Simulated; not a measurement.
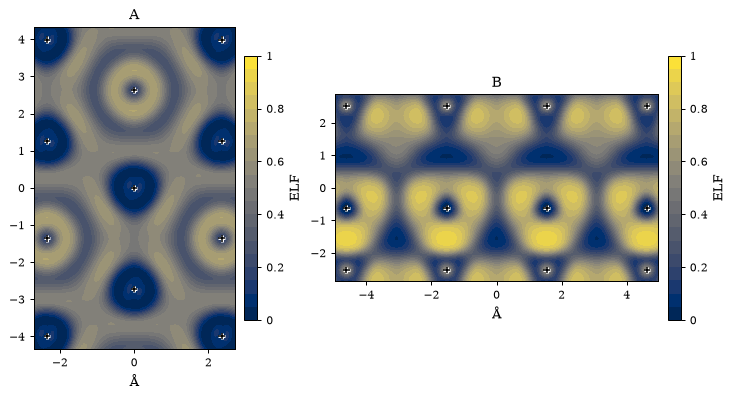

The ELF of 2 systems, each on a plane through atoms (crosses mark nuclei in the plane).

Theory: DFT r2SCAN, scalar-relativistic, plane waves, PAW.

System 1: SiC, the (100) plane of the conventional cell. Space group P6₃mc; a cell that goes back to a database of computed crystals (as listed there, or changed since), not necessarily the ambient phase.

```yaml
crystal:
  lattice:
    - [3.07530, 0.00000, 0.00000]
    - [-1.53765, 2.66329, 0.00000]
    - [0.00000, 0.00000, 5.04834]
  atoms:
    - { symbol: Si, position: [0.33333, 0.66667, 0.49960] }
    - { symbol: Si, position: [0.66667, 0.33333, 0.99960] }
    - { symbol: C, position: [0.33333, 0.66667, 0.87540] }
    - { symbol: C, position: [0.66667, 0.33333, 0.37540] }
```

System 2: Al2Ru, the (001) plane of the conventional cell. Space group Fddd; a cell that goes back to a database of computed crystals (as listed there, or changed since), not necessarily the ambient phase; computed without spin polarisation.

Which map belongs to which system?

Answer. Panel A is system 2, Al2Ru: the plane holds Al and Ru. Al–Ru (2.63 Å): the ELF is about 0.40 at the midpoint. Panel B is system 1, SiC: the plane holds Si and C. Si–C (1.90 Å): the ELF peaks at about 0.95 between the atoms, as expected for a shared electron pair.

Wall time of the runs: r2SCAN cell relaxation (4 atoms), 29 s on one thread of Intel Xeon Platinum 8375C (Ice Lake); r2SCAN single point (6 atoms), 2.3 min on one thread of Arm Neoverse N1. Launch command: `dft run input.yaml --threads 1 --pin off --max-ram 2560MiB --backend cpu --events-out ev --progress --plain --runs-dir out`. Each time covers all that its run computed. The hosts were shared, and the program was a development build.
